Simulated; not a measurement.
# Geometry relaxation, with input and output: AlAs

AlAs (2 atoms in the cell), computed with DFT LDA, scalar-relativistic, plane waves, PAW, no spin polarisation.

The structure derives from an entry of the Crystallography Open Database. It belongs to a series of runs on one base structure; here: relaxed again at 16 GPa on a finer mesh.

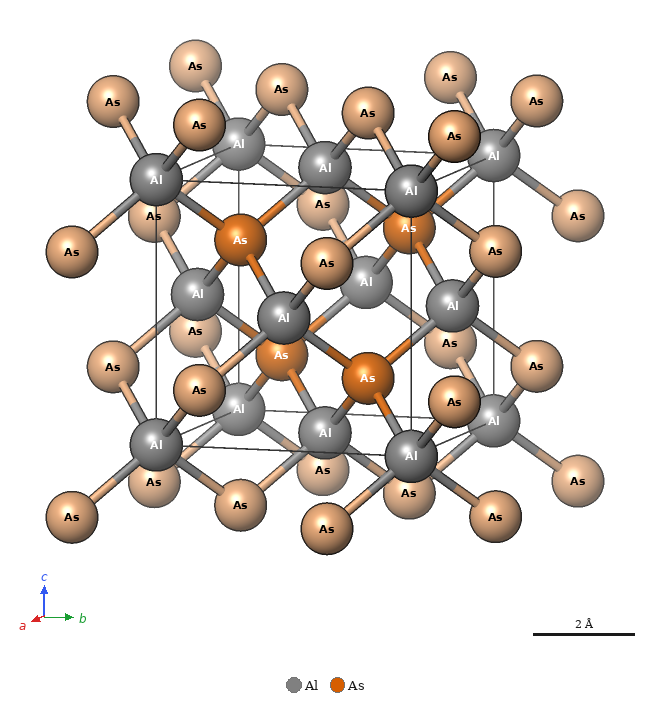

The structure as given in the input (ball-and-stick view of the cell 4 times as large as that of the calculation, set on its symmetry axes, seen slightly off an axis; neighbours outside the cell are drawn fainter).

**The input**
```yaml
crystal:
  lattice:
    - [0.0, 2.6741263052, 2.6741263052]
    - [2.6741263052, 0.0, 2.6741263052]
    - [2.6741263052, 2.6741263052, 0.0]
  atoms:
    - { symbol: Al, position: [0.0, 0.0, 0.0] }
    - { symbol: As, position: [0.75, 0.75, 0.75] }
basis:
  ecutwfc: 420
kpoints:
  mp_grid: { grid: [10, 10, 10] }
hamiltonian:
  xc: lda
scf:
  occupations: { method: fixed }
output:
  forces: true
  stress: true
  eigenvalues: true
  write_density: true
  write_potential: true
  elf: true
  volumetric_format: npy
relax:
  adjacent_minimum: "off"
  f_tol: 0.001
  max_steps: 60
  cell: { stress_tol: 0.02, p_target: 16.0 }
```

Run as:
```bash
dft run input.yaml --threads 1 --pin off --max-ram 3072MiB --backend cpu --events-out ev --progress --plain --runs-dir out
```

**Log**
```
Engine: dft, x86_64-unknown-linux-gnu
Pseudopotentials: kind: paw
Pseudopotential: Al, paw, valence charge 3, recommended cutoff 420 eV (normal), Al.paw
Pseudopotential: As, paw, valence charge 15, recommended cutoff 420 eV (normal), As.paw
Functional definition: SPW92
  exchange = slater_x
  correlation = pw_c
Crystal: 2 atoms, lattice volume = 38.245 Å³
Basis set: ecut = 420 eV, 725 PW (Γ)
Bands: 13, of which v1, the nominal top of the filled ones, is band 9 counted from 1 (8 counted from 0)
Symmetry: 24 space group operations
Space group: F-43m (ITA 216), of the structure as read, at distance tolerance 3.4e-5 Å
k-points: 47 of 1000 (time reversal used)
Non-local potential: Al, projectors of the file, l = 0: 2, l = 1: 2, l = 2: 1
Non-local potential: As, projectors of the file, l = 0: 2, l = 1: 2, l = 2: 3, l = 3: 1
PAW form: soft (Blöchl's): semilocal exchange-correlation on the pseudo side does not see the compensation charge
PAW frozen core: Al, regenerated for the run's functional, and the local potential with it (the file was generated under x = pbe(κ = 0.804, μ = 0.2195149727645171), c = pbe(β = 0.06672455060314922))
PAW frozen core: As, regenerated for the run's functional, and the local potential with it (the file was generated under x = pbe(κ = 0.804, μ = 0.2195149727645171), c = pbe(β = 0.06672455060314922))
PAW one-centre angular grid: Al, 110 points (default); XC on 64 Gauss nodes
PAW one-centre angular grid: As, 590 points (default); XC on 64 Gauss nodes
Initial density: superposition of atomic densities (neutral atoms: chi_scale 0, normalization atom), corrected by the library's trained network
Initial wavefunctions: pseudopotential atomic-orbital guess
Functional: x = slater, c = lda
SCF iter   1: F=—  HF=-5287.214984 eV  |F-HF|=—  |Δ(HF+E_count)|=         —  Δρ=4.02e-3  dr2=2.50e-3  ethr=1.77e-3  ⟨swp⟩=4.9  Hψ=3179  notcnv=0  defer=87
preconditioner: auto → none  [insulator: Δε(μ)=1.039 eV  Ē_g=10.799 eV  n_scr=14 (ndim 8)  ℏωp=17.0 eV  f_vac=0.000  ε∞_Penn≈3.5]
SCF iter   2: F=—  HF=-5287.213966 eV  |F-HF|=—  |Δ(HF+E_count)|=   1.02e-3  Δρ=1.95e-3  dr2=5.52e-4  ethr=1.39e-5  ⟨swp⟩=3.0  Hψ=1319  notcnv=0  defer=87
SCF iter   3: F=—  HF=-5287.213884 eV  |F-HF|=—  |Δ(HF+E_count)|=   8.20e-5  Δρ=1.91e-4  dr2=1.36e-5  ethr=3.07e-6  ⟨swp⟩=2.0  Hψ=1132  notcnv=0  defer=85
SCF iter   4: F=—  HF=-5287.213872 eV  |F-HF|=—  |Δ(HF+E_count)|=   1.21e-5  Δρ=6.05e-5  dr2=2.20e-6  ethr=7.57e-8  ⟨swp⟩=2.0  Hψ=1034  notcnv=0  defer=25
SCF iter   5: F=—  HF=-5287.213870 eV  |F-HF|=—  |Δ(HF+E_count)|=   1.21e-6  Δρ=2.61e-5  dr2=3.46e-7  ethr=1.22e-8  ⟨swp⟩=2.9  Hψ=1049  notcnv=0  defer=10
SCF iter   6: F=-5287.213870 eV  HF=-5287.213870 eV  |F-HF|=3.72e-8  |Δ(HF+E_count)|=   3.89e-7  Δρ=5.69e-6  dr2=1.76e-8  ethr=5.56e-10  ⟨swp⟩=9.9  Hψ=4614  notcnv=0
SCF 1 converged in 6 iterations: F = -5287.213870 eV  dr2 = 1.76e-8
  greatest PAW one-centre occupation: 0.999 electrons in one spin orbital (limit 2), on the As atom at site 1 (counted from 0), in its partial waves of l = 2
relax step   1: F+E_penalty+E_count = -5287.21387001 eV  Δ(F+E_penalty+E_count) = +0.000e0 eV  max|allowed force component| = 9.657e-17 eV/Å  Δτ_max = 0.0000 Å  P = +15.993 GPa  Ω = 38.245 Å³  (6 SCF iters, dr2 threshold 1.00e-7 eV, accepted)
Initial density: handed on by an earlier stage of this run
Initial wavefunctions: pseudopotential atomic-orbital guess (no wavefunctions were taken with the density)
iter 1 solved again at ethr=6.88e-8 eV; its pass at ethr=3.10e-3 eV (dr2=1.24e-5 eV) is discarded
SCF iter   1: F=—  HF=-5287.213870 eV  |F-HF|=—  |Δ(HF+E_count)|=         —  Δρ=5.57e-6  dr2=1.64e-8  ethr=6.88e-8  ⟨swp⟩=2.1  Hψ=4638  notcnv=0  defer=87
preconditioner: auto → none  [insulator: Δε(μ)=1.027 eV  Ē_g=10.794 eV  n_scr=14 (ndim 8)  ℏωp=17.0 eV  f_vac=0.000  ε∞_Penn≈3.5]
SCF iter   2: F=—  HF=-5287.213870 eV  |F-HF|=—  |Δ(HF+E_count)|=   1.67e-7  Δρ=2.36e-6  dr2=1.15e-9  ethr=9.12e-11  ⟨swp⟩=2.0  Hψ=1034  notcnv=0  defer=45
SCF iter   3: F=—  HF=-5287.213870 eV  |F-HF|=—  |Δ(HF+E_count)|=  1.21e-10  Δρ=1.13e-6  dr2=2.45e-10  ethr=6.39e-12  ⟨swp⟩=2.7  Hψ=1064  notcnv=0  defer=45
SCF iter   4: F=—  HF=-5287.213870 eV  |F-HF|=—  |Δ(HF+E_count)|=  3.82e-11  Δρ=2.87e-7  dr2=1.48e-11  ethr=1.36e-12  ⟨swp⟩=1.0  Hψ=611  notcnv=0  defer=45
SCF iter   5: F=-5287.213870 eV  HF=-5287.213870 eV  |F-HF|=2.73e-12  |Δ(HF+E_count)|=    0.00e0  Δρ=3.69e-8  dr2=2.54e-13  ethr=1.00e-12  ⟨swp⟩=7.0  Hψ=2992  notcnv=0
SCF 2 converged in 5 iterations: F = -5287.213870 eV  dr2 = 2.54e-13
relax step   2: F+E_penalty+E_count = -5287.21387003 eV  Δ(F+E_penalty+E_count) = -2.111e-8 eV  max|allowed force component| = 1.156e-16 eV/Å  Δτ_max = 0.0000 Å  P = +15.993 GPa  Ω = 38.245 Å³  stress off target by 6.66e-3 GPa  SCF on the basis re-selected at this cell (its energy is not comparable with the rows above)  (5 SCF iters)
```

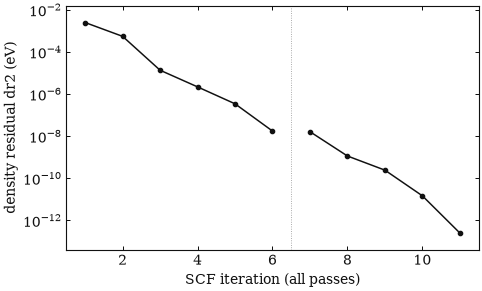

Convergence of the self-consistent field: density residual dr2 against the SCF iteration. The dotted lines part the SCF passes of the relaxation: geometry steps, rejected trials and re-solves on a re-selected basis. The passes take 6 and 5 iterations.

```
basis re-selected at this cell: Δ(F+E_penalty+E_count) = -2.111e-8 eV, ΔP = -0.000 GPa vs the last step (what re-selecting the basis moved, of the pressure what is left beyond the Pulay correction that the steps carried, after the strain that the cell walked since its last selection, with what the two solves' SCF thresholds leave and, on support functions, any second-order correction that the steps lacked; it is no measure of the basis error at this ecutwfc). This SCF's stress stands 6.66e-3 GPa from its target on what of the cell is left free (relax.cell.stress_tol is 2.00e-2 GPa) and its largest allowed force component is 1.16e-16 eV/Å (relax.f_tol is 1.00e-3 eV/Å): within both
SCF converged after 5 iterations
Free energy (F): -5287.213870 eV
Harris-Foulkes:  -5287.213870 eV  (|F-HF|=2.73e-12)
Internal energy: -5287.213870 eV  (E = F + TS)
E sigma→0 (E₀):  -5287.213870 eV
Fermi energy:    8.137071 eV
--- Per-component energies (eV) ---
  E_band       = -240.196495
  E_kinetic    = 132.848868
  E_local      = -1987.741276  (includes V_loc(G=0)·N_el)
  E_nonlocal   = -653.436189
  E_hartree    = 1079.007157
  E_xc         = -120.985059
  E_vxc        = -112.305988  (∫ρ·V_xc dr)
  E_paw        = -2197.595208  (= ΣΔE_a)
  E_vpaw       = 222.423783  (= ΣTr[D̂ρ^β])
  E_aug_tail   = 0.000005  (compensation charges beyond the density's cutoff)
  E_ewald      = -1541.443115
  E_core_change = 2.130947  (= ΣΔE_core)
  E_smearing   = -0.000000  (= −TS)
  E_closure    = -0.000000  (closes the sum)
  Σ components = -5287.213870   (vs F -5287.213870, Δ=0.00e0)
--- Forces (eV/Å), atoms counted from 1 ---
  atom   1  Al    -0.00000000     0.00000000     0.00000000
  atom   2  As     0.00000000     0.00000000    -0.00000000
  max |Σ_I F_I| component: 2.13e-16 eV/Å
--- Stress (GPa, compression-positive) ---
       15.993339       0.000000       0.000000
       -0.000000      15.993339       0.000000
       -0.000000       0.000000      15.993339
  P = ⅓ Tr σ = 15.9933 GPa (159.933 kbar)
--- Band table (eV; the first three rows and the last of 47) ---
  k-point 0: bands = ["-26.4266", "-26.4266", "-26.4266", "-26.4080", "-26.4080", "-4.8158", "8.1371", "8.1371", "8.1371", "11.3906", "12.7107", "12.7107", "12.7107"]
  k-point 1: bands = ["-26.4266", "-26.4264", "-26.4264", "-26.4079", "-26.4079", "-4.6954", "7.0720", "8.0114", "8.0114", "11.8271", "12.9343", "12.9343", "13.1182"]
  k-point 2: bands = ["-26.4264", "-26.4259", "-26.4259", "-26.4079", "-26.4079", "-4.3472", "5.2682", "7.7322", "7.7322", "11.5709", "13.3012", "13.3012", "14.7297"]
  k-point 46: bands = ["-26.4265", "-26.4246", "-26.4226", "-26.4086", "-26.4067", "-2.2206", "2.4960", "4.3781", "4.7625", "11.8585", "13.2301", "15.0850", "15.8114"]
--- Relaxed structure (1 steps of the walk, 1 accepted, 1 SCFs on fresh bases) ---
  F+E_penalty+E_count = -5287.21387003 eV   max|allowed force component| = 1.156e-16 eV/Å   (the final SCF, on the basis selected at the relaxed cell)
  cell:  # Å, volume = 38.2451 Å³
    - [0.0, 2.6741263052, 2.6741263052]
    - [2.6741263052, 0.0, 2.6741263052]
    - [2.6741263052, 2.6741263052, 0.0]
  atoms:
    - { symbol: Al, position: [0.0, 0.0, 0.0] }
    - { symbol: As, position: [0.75, 0.75, 0.75] }
```

**Trajectory as extended XYZ (Å, eV, eV/Å), 2 frames, from step=1 to step=2**
```
2
Lattice="0.0000 2.6741 2.6741 2.6741 0.0000 2.6741 2.6741 2.6741 0.0000" Properties=species:S:1:pos:R:3:forces:R:3 step=1 energy=-5287.21387 pressure_GPa=15.99
Al    0.0000    0.0000    0.0000    0.0000   0.0000   0.0000
As    4.0112    4.0112    4.0112    0.0000   0.0000   0.0000
2
Lattice="0.0000 2.6741 2.6741 2.6741 0.0000 2.6741 2.6741 2.6741 0.0000" Properties=species:S:1:pos:R:3:forces:R:3 step=2 energy=-5287.21387 pressure_GPa=15.99
Al    0.0000    0.0000    0.0000    0.0000   0.0000   0.0000
As    4.0112    4.0112    4.0112    0.0000   0.0000   0.0000
```

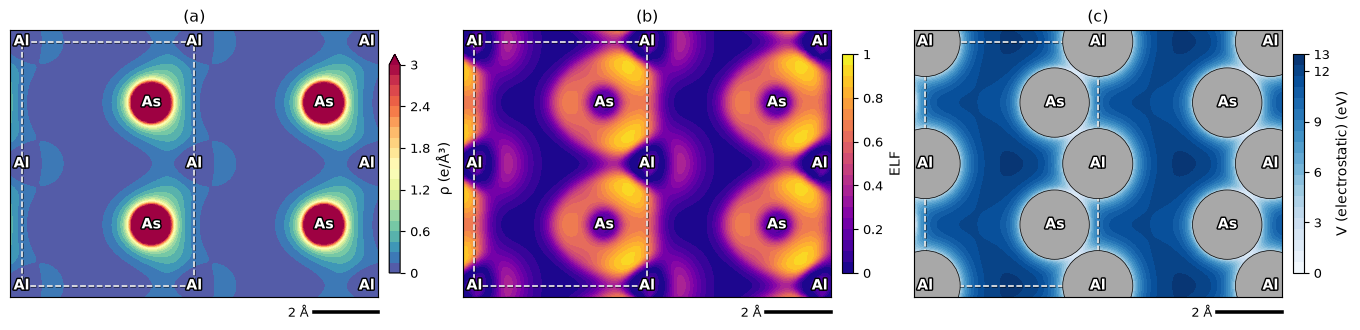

(a) valence pseudo-density; (b) electron localisation function; (c) electrostatic potential energy of an electron on the (110) plane of the conventional cell. Grey discs, where drawn, cover atomic cores. Atoms in the plane: Al and As. Al–As (2.32 Å): the density is about 0.57 e/Å³ at the midpoint; the ELF peaks at about 0.90 between the atoms, which marks localised, shared-pair bonding. Away from the nuclei the density in this plane falls to 0.03 e/Å³ at its lowest. Outside the cores the potential energy rises away from the atoms and is highest about 2.3 Å from the nearest atoms; outside the discs it spans about 12 eV, and its zero is arbitrary. Core electrons are frozen (PAW), so the fields are smoothed inside the atomic spheres.

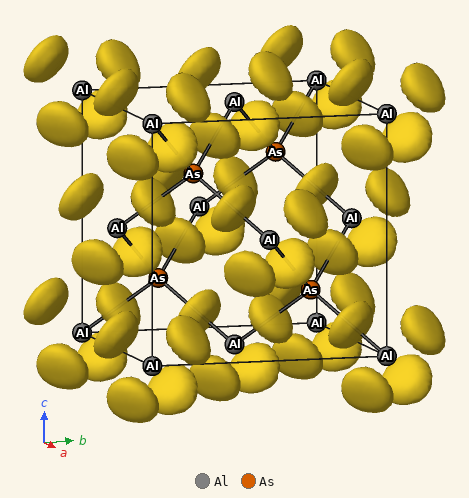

Isosurface of the ELF at 0.8 (yellow), seen slightly off an axis. Only the valence region is drawn (cores and ρ < 0.01 e/Å³ removed). Sticks mark near contacts. The outline is the cell set on symmetry axes. Along the contacts the grid gives the following. Al–As (2.32 Å): the ELF peaks at about 0.90 between the atoms, which marks a covalent bond.

**Summary**

```tsv
quantity	value
outcome	converged
space group (tolerance 0.01 Å)	F-43m (216)
electrons treated	18
free energy	−5287.2139 eV
Fermi energy	8.137 eV
gap on the k-point mesh	1.03 eV
pressure	15.99 GPa
final volume	38.25 Å³
largest force (length of the vector) at the end	under 0.001 eV/Å
final cell	a = 3.782 Å, b = 3.782 Å, c = 3.782 Å, α = 60.00°, β = 60.00°, γ = 60.00°
hardware	1 thread of Intel Xeon @ 2.50GHz (Skylake/Cascade Lake), 32 GiB of memory available, shared host
wall time	8.2 s
peak memory	0.38 GiB
```

**Notes**

The cell was relaxed to the target pressure of the input; what is minimised is then the enthalpy E + pV.
